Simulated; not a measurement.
The coordinates of a crystal:

Space group P-3m1 (No. 164). a = 3.799 Å, b = 3.799 Å, c = 6.915 Å, α = 90.00°, β = 90.00°, γ = 120.00°
| atom | site | symmetry | x | y | z |
| --- | --- | --- | --- | --- | --- |
| Zr | 1a | -3m. | 0.0000 | 0.0000 | 0.0000 |
| Se | 2d | 3m. | 0.6667 | 0.3333 | 0.7710 |

Question: Give a crystallographic description of this input.

Answer: Formula: ZrSe2. The atoms follow space group P-3m1 (No. 164); the Bravais lattice is primitive hexagonal. The arrangement is known as cadmium iodide (CdI₂, 1T) type. Counting shared atoms by their share gives 1 Zr, 2 Se, or 3 atoms. Each Zr atom is coordinated by six Se in an octahedral arrangement at 2.70 Å. Se bonds to three Zr in a trigonal pyramidal arrangement at 2.70 Å. Some metal-metal contacts may not be counted. The contacts within bonding distance build ZrSe2 layers parallel to (001).

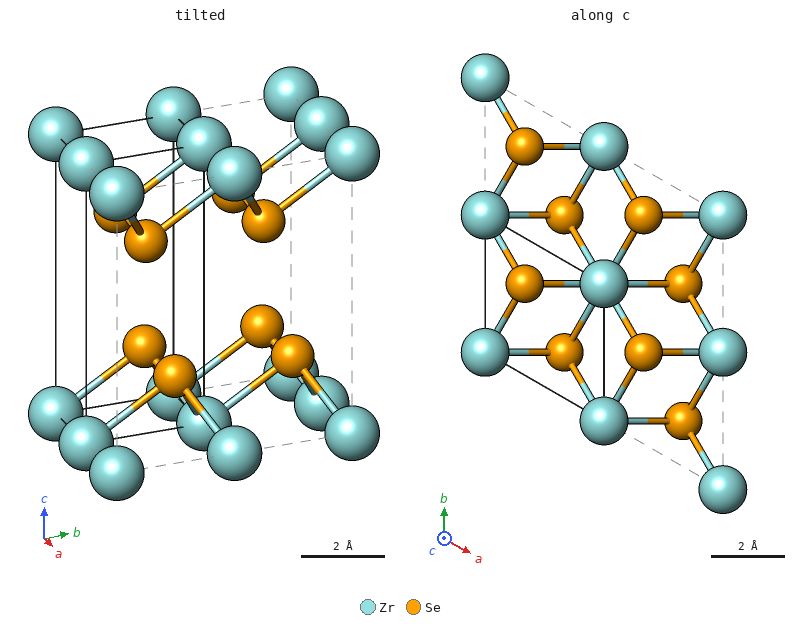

The crystal in a ball-and-stick representation, seen slightly off an axis and along the c axis. The conventional unit cell (solid box) is repeated to 2×2×1 cells.

Provenance: a structure listed in the Materials Project, with elements exchanged, so it need not be a known form of the compound. Earlier steps of the study may have refined or changed the cell and positions. A calculation with the program used it as input.

Run time: the run behind this (3 atoms in its input, 2 SCF iterations) needed 16 s of wall time on one thread of Intel Xeon Platinum 8375C (Ice Lake), with a peak memory of 0.52 GiB. The command was `dft run input.yaml --threads 1 --pin off --max-ram 2560MiB --backend cpu --events-out ev --progress --plain --runs-dir out`. The host was shared, and the program was a development build.
